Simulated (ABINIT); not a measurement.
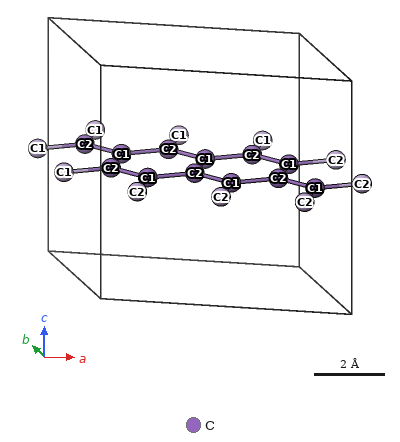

*The structure (ball-and-stick view of the 3 × 2 repeat of the cell, with the vacuum cut short, seen slightly off an axis; neighbours outside the cell are drawn fainter; atoms are numbered from 1 in the order of the input). An atom can appear more than once, as a periodic image.*

**Run report: C, phonon calculation (part 1 of 2)**

- system: C (P6/mmm, 2 atoms in the cell)
- method: Kohn-Sham DFT of a periodic cell, LDA, JTH PAW LDA v2.0, no spin polarisation (ABINIT 10.8.3)

The structure derives from a Materials Project entry. The run did not end well.

## The input
```
# Datasets
ndtset 2

# Pseudopotentials
pp_dirpath "./"
pseudos "C.LDA_PW-JTH.xml"

# Structure
acell 3*1.0 Angstrom
rprim
     2.4561701622     0.0000000000     0.0000000000
    -1.2280850811     2.1271057565     0.0000000000
     0.0000000000     0.0000000000     8.5238033600
ntypat 1
znucl 6
natom 2
typat 1 1
xred
            2/3            1/3            0.0
            1/3            2/3            0.0

# Plane-wave basis
ecut 14.0
pawecutdg 28.0
pawovlp 30

# k points
ngkpt 10 10 2
nshiftk 1
shiftk 0.0 0.0 0.5

# Exchange and correlation
ixc 7

# Bands and occupations
nband 12
occopt 3
tsmear 0.00183747

# SCF cycle
nstep 80

# Output
prteig 0
prtebands 0
prtwf 0
prtden 0
prtpot 0

# Dataset 1: ground state
kptopt1 1
tolvrs1 1.0e-11
prtwf1 1
tolwfr1 1.0e-14
nbdbuf1 4
nline1 6

# Dataset 2: response at q = 0 to atomic displacements
rfphon2 1
rfatpol2 1 2
rfdir2 1 1 1
getwfk2 1
kptopt2 2
nqpt2 1
qpt2 0.0 0.0 0.0
tolvrs2 1.0e-8
```

Machine: 1 thread of Arm Neoverse V1, 24 GiB of memory available, shared host.

Command:
```bash
abinit run.abi > log 2>&1
```

## The program's output
```
.Version 10.8.3 of ABINIT
 DATASET    1 : space group P6/m m m (#191); Bravais hP (primitive hexag.)
================================================================================
 Values of the parameters that define the memory need for DATASET  1.
     intxc =       0    ionmov =       0      iscf =      17    lmnmax =       8
     lnmax =       4     mgfft =      60  mpssoang =       2    mqgrid =    3837
     natom =       2  nloc_mem =       2    nspden =       1   nspinor =       1
    nsppol =       1      nsym =      24    n1xccc =       1    ntypat =       1
    occopt =       3   xclevel =       1
       mpw =         765          nfft =       15360          nkpt =          14
 PAW method is used; the additional fine FFT grid is defined by:
   mgfftf=        80    nfftf =     46080
================================================================================
================================================================================

 DATASET    2 : space group P6/m m m (#191); Bravais hP (primitive hexag.)
================================================================================
 Values of the parameters that define the memory need for DATASET  2 (RF).
     intxc =       0      iscf =       7    lmnmax =       8     lnmax =       4
     mgfft =      60  mpssoang =       2    mqgrid =    3001     natom =       2
  nloc_mem =       2    nspden =       1   nspinor =       1    nsppol =       1
      nsym =      24    n1xccc =       1    ntypat =       1    occopt =       3
   xclevel =       1
      nfft =       15360          nkpt =         100
================================================================================
================================================================================

--------------------------------------------------------------------------------
------------- Echo of variables that govern the present computation ------------
--------------------------------------------------------------------------------
 -outvars: echo values of preprocessed input variables --------
            acell      1.8897261259E+00  1.8897261259E+00  1.8897261259E+00 Bohr
              amu      1.20110000E+01
             ecut      1.40000000E+01 Hartree
           getwfk1          0
           getwfk2          1
             iscf1         17
             iscf2          7
              ixc           7
           jdtset        1    2
                       outvar_i_n : Printing only first  50 k-points.
           kptopt1          1
           kptopt2          2
         kptrlatt       10    0    0      0   10    0      0    0    2
          kptrlen      4.64148893E+01
            natom           2
            nband1         12
            nband2         12
           nbdbuf1          4
           nbdbuf2          2
           ndtset           2
            ngfft          16      16      60
          ngfftdg          24      24      80
             nkpt1         14
             nkpt2        100
            nline1          6
            nline2          4
             nqpt1          0
             nqpt2          1
            nstep          80
             nsym          24
           ntypat           1
                       prtocc : prtvol=0, do not print more k-points.
           occopt           3
        optdriver1          0
        optdriver2          1
        pawecutdg      2.80000000E+01 Hartree
          pawovlp      3.0000000000E+01
           prtden           0
        prtebands           0
           prteig           0
            prtwf1          1
            prtwf2          0
           rfphon1          0
           rfphon2          1
            rprim      2.4561701622E+00  0.0000000000E+00  0.0000000000E+00
                      -1.2280850811E+00  2.1271057565E+00  0.0000000000E+00
                       0.0000000000E+00  0.0000000000E+00  8.5238033600E+00
           shiftk      0.00000000E+00  0.00000000E+00  5.00000000E-01
          spgroup         191
           tolvrs1     1.00000000E-11
           tolvrs2     1.00000000E-08
           tolwfr1     1.00000000E-14
           tolwfr2     0.00000000E+00
           tsmear      1.83747000E-03 Hartree
            typat      1  1
           useylm           1
                       outvars : Printing only first  50 k-points.
           xangst      1.2280850811E+00  7.0903525217E-01  0.0000000000E+00
                      -4.5448277775E-17  1.4180705043E+00  0.0000000000E+00
            xcart      2.3207444626E+00  1.3398824402E+00  0.0000000000E+00
                      -8.5884797888E-17  2.6797648804E+00  0.0000000000E+00
             xred      6.6666666667E-01  3.3333333333E-01  0.0000000000E+00
                       3.3333333333E-01  6.6666666667E-01  0.0000000000E+00
            znucl        6.00000

================================================================================

 chkinp: Checking input parameters for consistency, jdtset=   1.

 chkinp: Checking input parameters for consistency, jdtset=   2.

================================================================================
== DATASET  1 ==================================================================

--- !DatasetInfo
iteration_state: {dtset: 1, }
dimensions: {natom: 2, nkpt: 14, mband: 12, nsppol: 1, nspinor: 1, nspden: 1, mpw: 765, }
cutoff_energies: {ecut:  14.0, pawecutdg:  28.0, }
electrons: {nelect:   8.00000000E+00, charge:   0.00000000E+00, occopt:   3.00000000E+00, tsmear:   1.83747000E-03, }
meta: {optdriver: 0, ionmov: 0, optcell: 0, iscf: 17, paral_kgb: 0, }
...

 Exchange-correlation functional for the present dataset will be:
  LDA: Perdew-Wang 92 LSD fit to Ceperley-Alder data - ixc=7
  J.P.Perdew and Y.Wang, PRB 45, 13244 (1992)

 Real(R)+Recip(G) space primitive vectors, cartesian coordinates (Bohr,Bohr^-1):
 R(1)=  4.6414889  0.0000000  0.0000000  G(1)=  0.2154481  0.1243890  0.0000000
 R(2)= -2.3207445  4.0196473  0.0000000  G(2)=  0.0000000  0.2487780  0.0000000
 R(3)=  0.0000000  0.0000000 16.1076539  G(3)=  0.0000000  0.0000000  0.0620823
 Unit cell volume ucvol=  3.0052289E+02 bohr^3
 Angles (23,13,12)=  9.00000000E+01  9.00000000E+01  1.20000000E+02 degrees

 Coarse grid specifications (used for wave-functions):

 getcut: wavevector=  0.0000  0.0000  0.0000  ngfft=  16  16  60
         ecut(hartree)=     14.000   => boxcut(ratio)=   2.04660

 Fine grid specifications (used for densities):

 getcut: wavevector=  0.0000  0.0000  0.0000  ngfft=  24  24  80
         ecut(hartree)=     28.000   => boxcut(ratio)=   2.08504

--- Pseudopotential description ------------------------------------------------
- pspini: atom type   1  psp file is ./C.LDA_PW-JTH.xml
 Pseudopotential format is: paw10
 basis_size (lnmax)=  4 (lmn_size=  8), orbitals=   0   0   1   1
 Spheres core radius: rc_sph= 1.50736703
 Shapefunction is SIN type: shapef(r)=[sin(pi*r/rshp)/(pi*r/rshp)]**2
 Radius for shape functions =  1.30052589
 Compensation charge density is not taken into account in XC energy/potential

   7.04320855E+01                                ecore*ucvol(ha*bohr**3)
--------------------------------------------------------------------------------

================================================================================

--- !BeginCycle
iteration_state: {dtset: 1, }
solver: {iscf: 17, nstep: 80, nline: 6, wfoptalg: 10, }
tolerances: {tolwfr: 1.00E-14, tolvrs: 1.00E-11, }
...

     iter   Etot(hartree)      deltaE(h)  residm     nres2
 ETOT  1  -11.512113383114    -1.151E+01 1.698E-01 6.001E+00
 ETOT  2  -11.533924429844    -2.181E-02 1.165E-05 9.029E-01
 ETOT  3  -11.524623668115     9.301E-03 9.602E-04 5.163E-02
 ETOT  4  -11.524404214963     2.195E-04 1.439E-05 1.965E-02
 ETOT  5  -11.523758520698     6.457E-04 7.486E-05 6.032E-03
 ETOT  6  -11.523639041758     1.195E-04 5.224E-06 3.786E-03
 ETOT  7  -11.523423739723     2.153E-04 3.145E-05 1.563E-03
 ETOT  8  -11.523418842416     4.897E-06 1.299E-06 9.807E-04
 ETOT  9  -11.523461151387    -4.231E-05 6.745E-06 2.950E-04
 ETOT 10  -11.523558853416    -9.770E-05 8.738E-05 1.008E-05
 ETOT 11  -11.523563935460    -5.082E-06 6.346E-06 1.037E-06
 ETOT 12  -11.523564077604    -1.421E-07 4.207E-07 3.028E-07
 ETOT 13  -11.523564130587    -5.298E-08 6.556E-08 1.734E-08
 ETOT 14  -11.523564134511    -3.924E-09 5.430E-09 5.151E-09
 ETOT 15  -11.523564134398     1.128E-10 4.037E-11 2.981E-10
 ETOT 16  -11.523564134458    -5.978E-11 1.424E-11 4.274E-11
 ETOT 17  -11.523564134450     8.356E-12 1.803E-12 4.545E-12
 ETOT 18  -11.523564134469    -1.946E-11 8.566E-12 2.904E-13
 ETOT 19  -11.523564134471    -2.244E-12 2.546E-14 2.648E-13
 ETOT 20  -11.523564134470     1.794E-12 1.762E-14 3.981E-14
 ETOT 21  -11.523564134469     6.377E-13 9.301E-15 1.416E-14

 At SCF step   21  max residual=  9.30E-15 < tolwfr=  1.00E-14 AND nres2   =  1.42E-14 < tolvrs=  1.00E-11 =>converged.

 Cartesian components of stress tensor (hartree/bohr^3)
  sigma(1 1)=  1.21636340E-04  sigma(3 2)=  0.00000000E+00
  sigma(2 2)=  1.21636340E-04  sigma(3 1)=  0.00000000E+00
  sigma(3 3)=  3.67724469E-05  sigma(2 1)=  0.00000000E+00

--- !ResultsGS
iteration_state: {dtset: 1, }
comment   : Summary of ground state results
lattice_vectors:
- [  4.6414889,   0.0000000,   0.0000000, ]
- [ -2.3207445,   4.0196473,   0.0000000, ]
- [  0.0000000,   0.0000000,  16.1076539, ]
lattice_lengths: [   4.64149,    4.64149,   16.10765, ]
lattice_angles: [ 90.000,  90.000, 120.000, ] # degrees, (23, 13, 12)
lattice_volume:   3.0052289E+02
convergence: {deltae:  6.377E-13, res2:  1.416E-14, residm:  9.301E-15, diffor: null, }
etotal    :  -1.15235641E+01
entropy   :   0.00000000E+00
fermie    :  -3.11252171E-02
cartesian_stress_tensor: # hartree/bohr^3
- [  1.21636340E-04,   0.00000000E+00,   0.00000000E+00, ]
- [  0.00000000E+00,   1.21636340E-04,   0.00000000E+00, ]
- [  0.00000000E+00,   0.00000000E+00,   3.67724469E-05, ]
pressure_GPa:  -2.7464E+00
xred      :
- [  6.6667E-01,   3.3333E-01,   0.0000E+00,  C]
- [  3.3333E-01,   6.6667E-01,   0.0000E+00,  C]
cartesian_forces: # hartree/bohr
- [  0.00000000E+00,   0.00000000E+00,  -0.00000000E+00, ]
- [  0.00000000E+00,   0.00000000E+00,  -0.00000000E+00, ]
force_length_stats: {min:   0.00000000E+00, max:   0.00000000E+00, mean:   0.00000000E+00, }
...

 Integrated electronic density in atomic spheres:
 ------------------------------------------------
 Atom  Sphere_radius  Integrated_density
    1        1.50737          2.73690419
    2        1.50737          2.73690419

================================================================================

 ----iterations are completed or convergence reached----

 Mean square residual over all n,k,spin=   41.008E-16; max=  93.013E-16
 reduced coordinates (array xred) for    2 atoms
       0.666666666667      0.333333333333      0.000000000000
       0.333333333333      0.666666666667      0.000000000000
 rms dE/dt=  6.9524E-28; max dE/dt=  5.3853E-28; dE/dt below (all hartree)
    1       0.000000000000     -0.000000000000      0.000000000000
    2       0.000000000000     -0.000000000000      0.000000000000

 cartesian coordinates (angstrom) at end:
    1      1.22808508110000     0.70903525216667     0.00000000000000
    2     -0.00000000000000     1.41807050433333     0.00000000000000

 cartesian forces (hartree/bohr) at end:
    1      0.00000000000000     0.00000000000000    -0.00000000000000
    2      0.00000000000000     0.00000000000000    -0.00000000000000
 frms,max,avg= 0.0000000E+00 0.0000000E+00   0.000E+00  0.000E+00  0.000E+00 h/b
```
